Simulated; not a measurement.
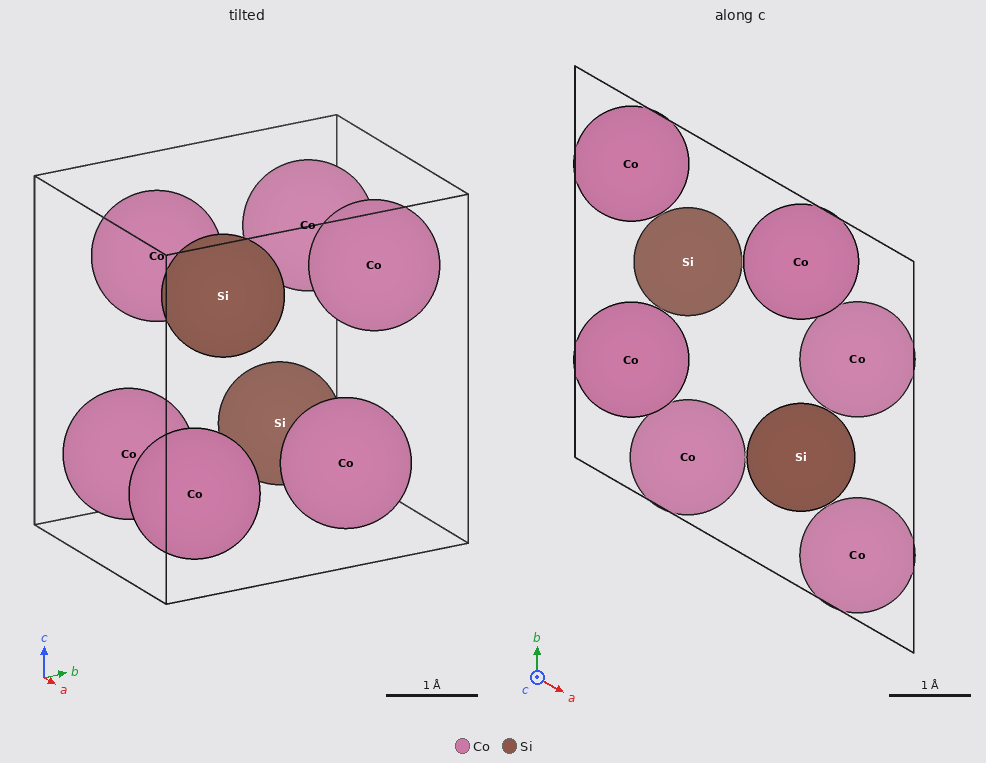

We look at a spheres-only model of the crystal slightly off an axis and along the c axis. The wireframe shows the conventional unit cell.

Co$_{3}$Si, space group P6_3/mmc (No. 194), a = 4.89 Å, b = 4.89 Å, c = 3.90 Å, α = 90.00°, β = 90.00°, γ = 120.00°.

Level of theory and settings: DFT PBEsol, scalar-relativistic, plane waves, PAW, plane waves up to 420 eV, Brillouin-zone sampling on a 12×12×10 mesh, Gaussian smearing of 0.15 eV, no spin polarisation (a spin-restricted run, not always the ground state).

**How large a gap does the method give, if there is one?**

No gap: in this calculation bands cross the Fermi level.

**Which way would the volume go on relaxing?**

The computed pressure is 0.1 GPa, close to zero.

The initial geometry was a structure listed in the Materials Project. Earlier steps of the study, as a rule a relaxation of our own, may have changed the cell and positions, so they can lie some per cent off the listed ones. A calculation with the program used it as input.

The PBEsol single point behind this (8 atoms in its input) took 5.5 s of wall time on 2 threads of AMD EPYC 9R45 (Zen 5), with a peak memory of 0.76 GiB. Launch command: `dft run input.yaml --threads 2 --pin off --max-ram 5120MiB --backend cpu --events-out ev --progress --plain --runs-dir out`. The host was shared, and the program was a development build.
